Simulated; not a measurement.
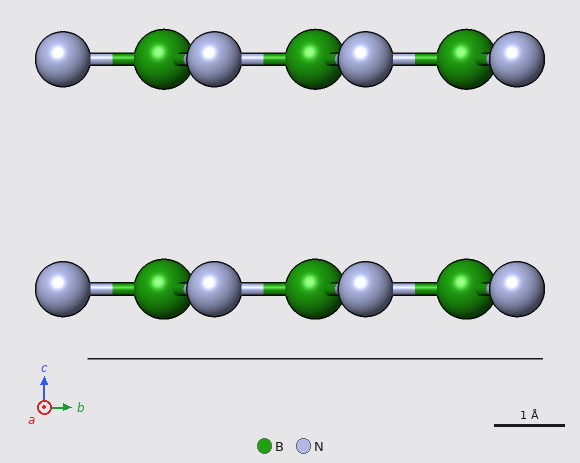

This is the input geometry for a constrained relaxation of a slab of composition BN. The picture is a ball-and-stick view of the 3 × 3 repeat of the cell, outlined in the plane, without the vacuum, seen along the a axis.

Case: bilayer, upper layer shifted by (0.5, 0).

Level of theory: DFT PBE+D3(BJ), scalar-relativistic, plane waves, PAW.

The input:
```yaml
crystal:
  lattice:
    - [2.5087542034, 0.0014369843, 0.0]
    - [1.2531178291, 2.173371902, 0.0]
    - [0.0, 0.0, 32.6]
  atoms:
    - { symbol: B, position: [0.4999824924, 0.4999824924, 0.4493865031] }
    - { symbol: "N", position: [0.8333175176, 0.8333175176, 0.4493865031] }
    - { symbol: B, position: [0.9999824924, 0.4999824924, 0.5506134969] }
    - { symbol: "N", position: [0.3333175176, 0.8333175176, 0.5506134969] }
  periodic: [true, true, false]
basis:
  ecutwfc: 420
kpoints:
  mp_grid: { grid: [10, 10, 1] }
  band_path:
    path:
      - [0, 0, 0]
      - [0.5, 0, 0]
      - [0.6666666666667, 0.3333333333333, 0]
      - [0, 0, 0]
    npoints: 8
hamiltonian:
  xc: pbe
  dispersion: d3bj
scf:
  occupations: { method: gaussian, width: 0.02 }
output:
  forces: true
  stress: true
  eigenvalues: true
  write_density: true
  write_potential: true
  elf: true
  volumetric_format: npy
relax:
  adjacent_minimum: "off"
  f_tol: 0.01
  max_steps: 50
  constraints: [{ sites: [0, 2], fix: xy }]
```

Run as
```bash
dft run input.yaml --threads 1 --pin off --max-ram 3072MiB --backend cpu --events-out ev --progress --plain --runs-dir out
```

### Where does the constrained relaxation end?

The largest moves relative to the structure's centre, 0.035 Å, are those of N2 and N4. N2 goes along the normal (−c). Largest moves by element: N 0.035 Å, B 0.033 Å. The lattice vectors keep their values. Over 2 accepted moves (4 points after the start) the energy falls by 0.9 meV per cell of the calculation. Largest force component: 0.031 eV/Å at the start, 0.0049 eV/Å at the end. The line search rejected the trial steps at points 1, 2 of the run, counted from 0. The run took of the order of 120 core-seconds on a shared host.
